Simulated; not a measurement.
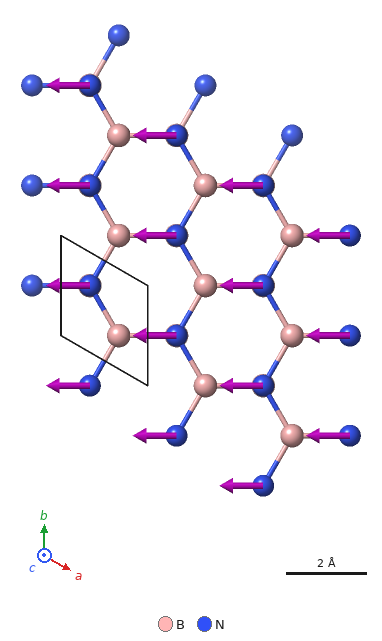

Energy scan for solid BN (P6_3/mmc), in which N3 (one in each cell of 4 atoms) is moved towards the nearest copy of atom 2 (B) at 1.446 Å, all else fixed. The picture shows the reference cell. The purple arrows give the direction of positive displacement. The picture is a ball-and-stick view of the cell of the calculation, repeated 3 × 3 × 1 with one cell outlined, seen along the c axis.

Theory: DFT PBE, scalar-relativistic, plane waves, PAW. Set-up: plane-wave cutoff 420 eV; k-point mesh 12 × 12 × 4; occupations gaussian; smearing width 0.05 eV; no spin polarisation. Energies (free energies at the smearing named) are counted from the cell as listed in its source, which wasn't relaxed.

```
B N
1.0
     2.50399    0.00000    0.00000
    -1.25200    2.16852    0.00000
     0.00000    0.00000    6.66120
B N
2 2
Direct
  0.33333 0.66667 0.25000
  0.66667 0.33333 0.75000
  0.33333 0.66667 0.75000
  0.66667 0.33333 0.25000
```

**What energies does the calculation give (the displacement: −0.1000, −0.0667, −0.0333, 0.0000, 0.0167, 0.0333, 0.0500, 0.0667, 0.0833, 0.1000 Å)?**

```csv
displacement (Å),E − E(ref) (meV/cell)
−0.1000,186.5
−0.0667,86.1
−0.0333,22.2
0.0000,0.0
0.0167,5.9
0.0333,23.8
0.0500,54.7
0.0667,99.0
0.0833,157.1
0.1000,230.5
```

Of the computed points the lowest is at the displacement 0.00 Å, 0.0 meV/cell. The end points stand at 186.5 meV/cell (−0.10 Å) and 230.5 meV/cell (0.10 Å). A fit over the points gives a curvature at zero of about 42 eV/Å². The well is lopsided: at ±0.1000 Å the energy is 1.2 times higher on the positive side. At the highest point the shortest interatomic distance is 1.35 Å, against 1.45 Å in the reference. The distortion takes the space group from P6_3/mmc to Amm2.

As a plot:

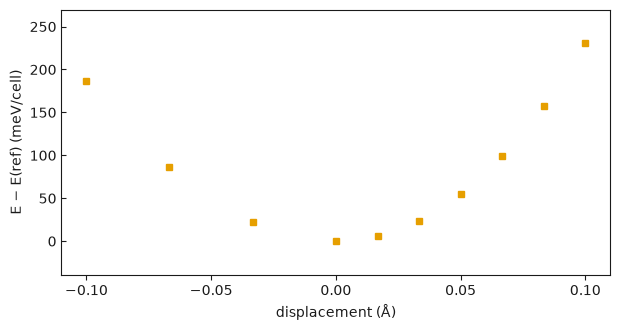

Limits of the set-up: without a dispersion correction the spacing of layers or molecules that only dispersion holds together is unreliable.

Time and hardware: 10 of the runs behind this (PBE single point; inputs of 4 atoms) took 1.6 to 2.6 s of wall time each (median 2.5 s), on 1 to 2 threads of AMD EPYC 7R43 (Zen 3) or Arm Neoverse V2. Launch command of the longest: `dft run input.yaml --threads 2 --pin off --max-ram 5120MiB --backend cpu --events-out ev --progress --plain --runs-dir out`. The hosts were shared, so the times are rough. The program was a development build.
